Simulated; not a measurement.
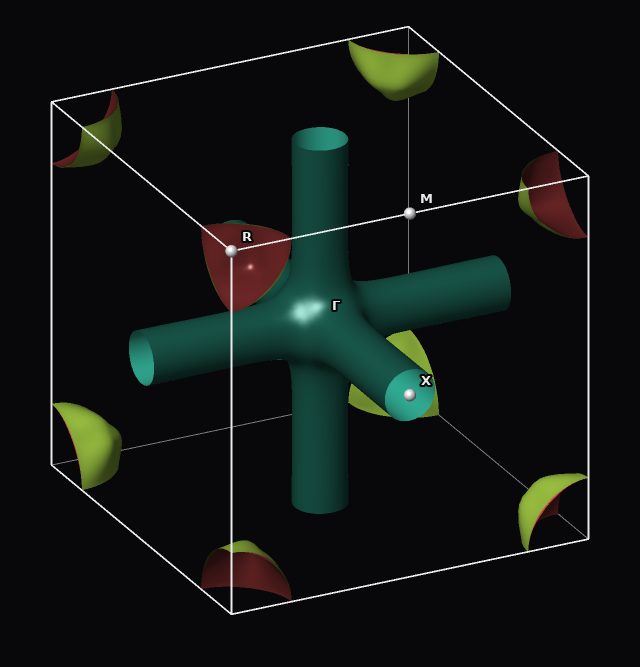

A computed Fermi surface in the first Brillouin zone. Each colour is one band. The brighter face of a sheet looks towards empty states.

Which Bravais lattice has this zone?

Simple cubic.

What do the sheets look like?

The teal sheet: an open hole network that joins neighbouring zones in all directions (4.4 % of the zone).
The green sheet: one electron pocket centred at R (2.4 % of the zone).
The red sheet: one electron pocket centred at R (2.0 % of the zone).
A pocket cut by a face of the zone is counted once with the part on the opposite face.

The surface was computed for Ni₃Ge (Pm-3m); other compounds with the same structure and electron count can look alike.

The calculation used DFT PBE, scalar-relativistic, plane waves, PAW; levels and slopes on a dense k mesh at the converged density. No spin polarisation. The levels come from a k mesh of 34×34×34 points. Unrelaxed database geometry (residual pressure 8 GPa). The cell comes from a database of computed structures, not from a measurement.

A magnetic state wasn't tried and may lie lower. Necks and pockets thinner than about two mesh steps aren't resolved, so separate pockets may in truth be joined.

The run behind this (4 atoms in its input) took 89 s (wall time) on one thread of Intel Xeon Platinum 8259CL (Skylake/Cascade Lake), with a peak memory of 1.2 GiB. Launch command: `dft run input.yaml --threads 1 --pin off --max-ram 3072MiB --backend cpu --events-out ev --progress --plain --runs-dir out`. The host was shared, and the program was a development build.
